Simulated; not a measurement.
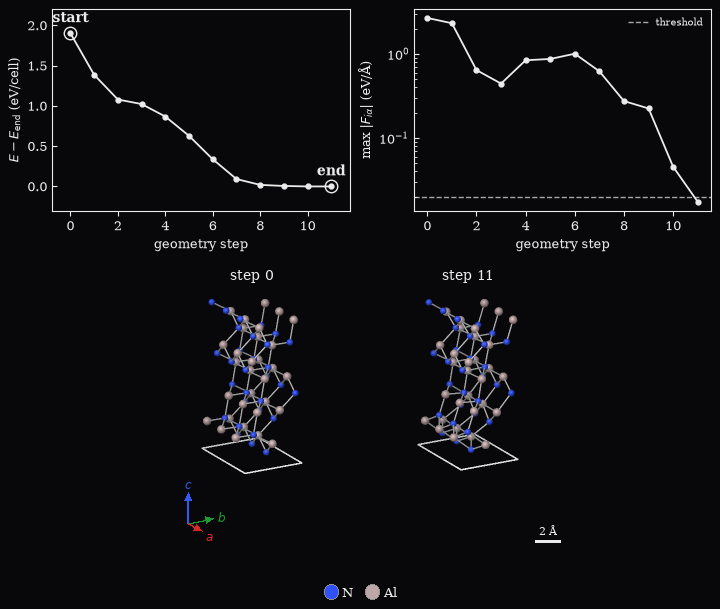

First and last geometry of a relaxation of a slab of composition AlN (cut from the P6_3mc phase), with the history of the run. A ball-and-stick model of the 3 × 1 repeat of the cell, outlined in the plane, without the vacuum (origin shifted), seen slightly off an axis.

Case: (1 0 1) slab, atoms relaxed. The slab is the (1 0 1) face of AlN.

Method: DFT PBEsol, scalar-relativistic, plane waves, PAW. (plane-wave cutoff 420 eV; k-point mesh 9 × 5 × 1; occupations gaussian; smearing width 0.05 eV; no spin polarisation; dipole correction; atoms relaxed in a fixed cell; force threshold 0.02 eV/Å; at most 60 steps)

Q: Did the run converge, and what did it change?

A: It converged. After 11 geometry steps the energy has fallen by 1.903 eV per cell of the calculation. The largest force component goes from 2.7 to 0.017 eV/Å. The largest move relative to the layer's centre is that of an N atom, 1.04 Å at 73° to the normal (+c side). Largest moves by element: N 1.04 Å, Al 0.30 Å. The cell doesn't change. Among the contacts that change: Al–N 3.080 → 1.928 Å, Al–N 1.904 → 2.004 Å, Al–N 1.891 → 1.798 Å, Al–N 1.891 → 1.983 Å. New near contacts form, among them: Al–N (3.08 → 1.93 Å). Among the angles between lasting bonds that change: N–Al–N 108.1° → 87.3°, Al–N–Al 108.1° → 127.2°, Al–N–Al 108.1° → 90.3°. The run may lie on a higher electronic state than the lowest, so the end point isn't shown to be the ground-state structure.

Cost: the PBEsol relaxation behind this (20 atoms in its input) took 12 min of wall time on 2 threads of Arm Neoverse V2, with a peak memory of 1 GiB. The command was `dft run input.yaml --threads 2 --pin off --max-ram 5120MiB --backend cpu --events-out ev --progress --plain --runs-dir out`. The host was shared, so the time is rough. The program was a development build.
